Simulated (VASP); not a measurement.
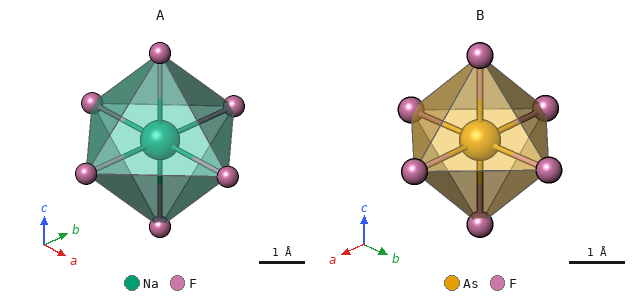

Coordination polyhedra in NaAsF₆ (Fm-3m). Shape measures S are computed against regular polyhedra or, for capped shapes, the nearer of the equal-edge and equal-bond forms. Origin: the geometry relaxed with VASP, VASP Kohn-Sham DFT of a periodic cell, r2SCAN, VASP PAW PBE potentials, recommended.

> Name each polyhedron.

A. NaF6: an essentially ideal octahedron (coordination number 6, S = 0.00; next best trigonal prism, S = 16.7); mean bond 2.24 Å.
B. AsF6: an essentially ideal octahedron (coordination number 6, S = 0.00; next best trigonal prism, S = 16.7); mean bond 1.74 Å.

Time and hardware: the r2SCAN cell relaxation behind this (8 atoms in its input) took 9 min of wall time on one MPI rank of Intel Xeon Platinum 8488C (Sapphire Rapids). The host was shared with other jobs.
